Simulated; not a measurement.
BaSrO₂

The calculation's input:

```
crystal:
  lattice:
    - [1.9807, 1.1435576782, 5.3598333333]
    - [-1.9807, 1.1435576782, 5.3598333333]
    - [0.0, -2.2871153564, 5.3598333333]
  atoms:
    - { symbol: Ba, position: [0.0, 0.0, 0.0] }
    - { symbol: Sr, position: [0.5, 0.5, 0.5] }
    - { symbol: O, position: [0.7552860908, 0.7552860908, 0.7552860908] }
    - { symbol: O, position: [0.2447139092, 0.2447139092, 0.2447139092] }
basis:
  ecutwfc: 520.0
kpoints:
  mp_grid: { grid: [9, 9, 9] }
hamiltonian:
  xc: lda
  pseudopotentials: { kind: paw }
scf:
  occupations: { method: gaussian, width: 0.05 }
output:
  forces: true
  stress: true
  eigenvalues: true
  write_density: true
  write_potential: true
  elf: true
  volumetric_format: npy
```

Run with:

```sh
dft run input.yaml --threads 1 --pin off --max-ram 2048MiB --backend cpu --events-out ev --progress --plain --runs-dir out
```

Below, planes, directions and counts refer to the conventional cell (a = 3.96 Å, b = 3.96 Å, c = 16.08 Å, α = 90.00°, β = 90.00°, γ = 120.00°).

Space group R-3m; a cell that goes back to a database of computed crystals (as listed there, or changed since), not necessarily the ambient phase; computed pressure about −2 GPa in this cell.

All numbers below come from DFT LDA, scalar-relativistic, plane waves, PAW.

In a PAW calculation such maps are meaningful between the atoms, not at the nuclei.

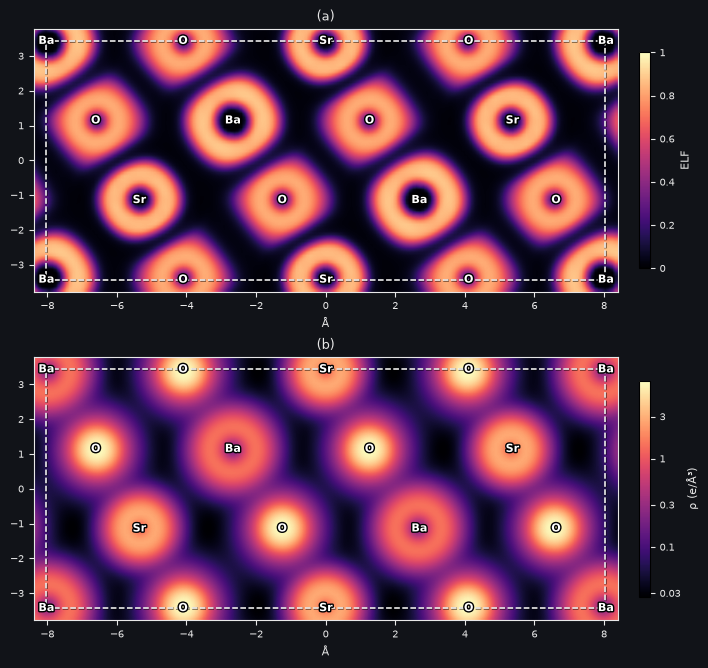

Figure 1. (a) ELF; (b) valence electron density on the (110) plane of the conventional cell.

### Read the bonding off the picture.

The plane passes through Ba, Sr and O nuclei. Sr–O (2.61 Å): the density is about 0.22 e/Å³ at the midpoint; the ELF is about 0.10 at the midpoint (an ionic contact with no shared pair). Ba–O (2.69 Å): ρ at the midpoint is about 0.27 e/Å³; the ELF is about 0.15 at the midpoint; an ionic contact with no shared pair. Between the atoms the lowest density in this plane is 0.03 e/Å³. The features right at Ba and Sr lie inside the PAW spheres, where the map follows smoothed inner orbitals and isn't to be read closely.

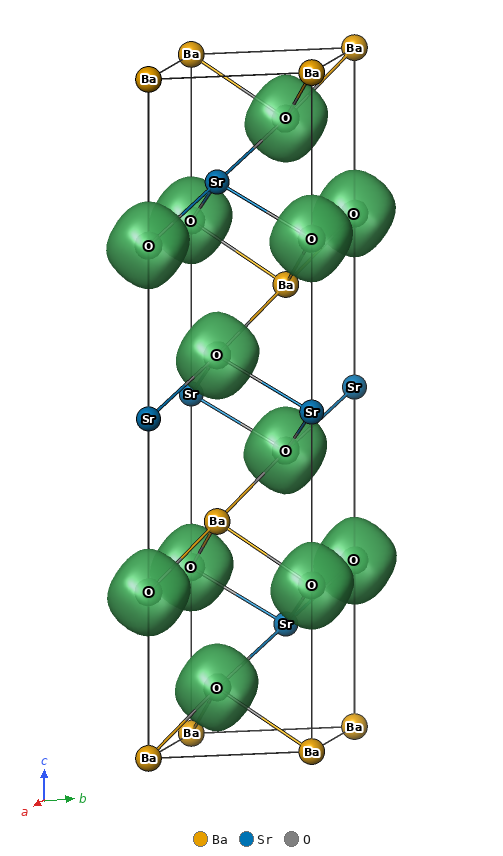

Figure 2. Isosurface of the electron localisation function at 0.65 (green), seen slightly off an axis. Core shells and regions of very low density are left out. Sticks mark near contacts.

### What do the ELF domains correspond to?

At this value the surface marks out six regions wrapped around O (the valence shell of each), counted in one cell of 12 atoms. Regions shared between cells count once.

### Does the calculation make it a metal, or give it a gap?

It is gapped, with a Kohn–Sham gap of 2.5 eV at the computed k-points, an upper bound to the gap of this method.

The LDA single point behind this (4 atoms in its input) took 24 s of wall time on one thread of Arm Neoverse N1, with a peak memory of 0.41 GiB. The host was shared with other jobs. The program was a development build.
